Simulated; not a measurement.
Hf3N4 (7 atoms in the cell), run with an electronic-structure code.

```
crystal:
  lattice:
    - [1.6922732647, 0.9770344249, 8.0660592465]
    - [-1.6922732647, 0.9770344249, 8.0660592465]
    - [0.0, -1.9540688499, 8.0660592465]
  atoms:
    - { symbol: Hf, position: [0.2222796608, 0.2222796608, 0.2222796608] }
    - { symbol: Hf, position: [0.7777203392, 0.7777203392, 0.7777203392] }
    - { symbol: Hf, position: [0.0, 0.0, 0.0] }
    - { symbol: "N", position: [0.6216725705, 0.6216725705, 0.6216725705] }
    - { symbol: "N", position: [0.8676170468, 0.8676170468, 0.8676170468] }
    - { symbol: "N", position: [0.1323829532, 0.1323829532, 0.1323829532] }
    - { symbol: "N", position: [0.3783274295, 0.3783274295, 0.3783274295] }
basis:
  ecutwfc: 420
kpoints:
  mp_grid: { grid: [12, 12, 12] }
hamiltonian:
  xc: pbesol
scf:
  occupations: { method: fermi_dirac, width: 2.0 }
  max_iter: 100
output:
  forces: true
  eigenvalues: true
  stress: true
```

Run as:
```bash
dft run input.yaml --threads 2 --pin off --max-ram 5120MiB --backend cpu --events-out ev --progress --plain --runs-dir out
```

**How does the iteration go?**

Converged, in 11 iterations. The residual falls at every step. From the first spectrum the program read the system as a metal and chose the Kerker preconditioner. The input holds a fault (a smearing of electronvolts). The SCF closed all the same, which doesn't make the results meaningful for the real system.

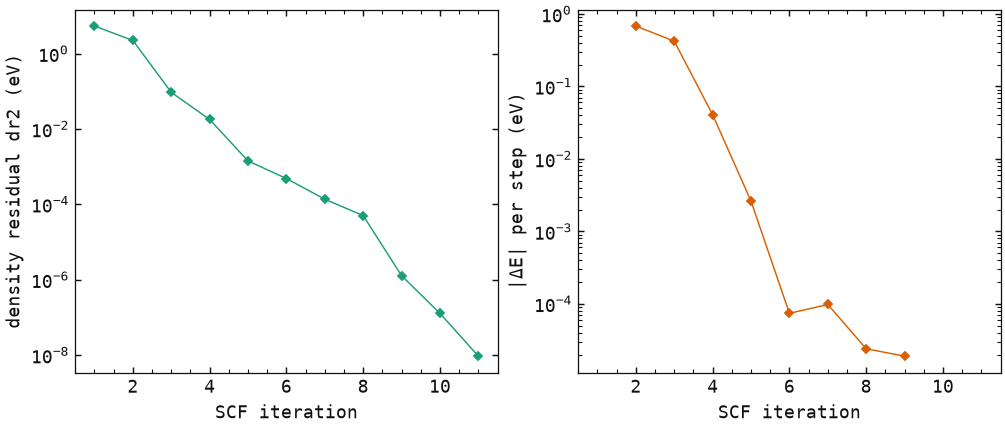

SCF iterations of a calculation: density residual dr2, step-to-step change of the Harris–Foulkes energy. Energy differences below 3 × 10⁻⁶ eV aren't drawn. The starting density is a sum of atomic densities corrected by a trained network.

Time and hardware: the run behind this (7 atoms in its input) took 88 s on 2 threads of Intel Xeon at 2.5 GHz (Skylake/Cascade Lake), with a peak memory of 1.3 GiB. The host was shared with other jobs. The program was a development build.
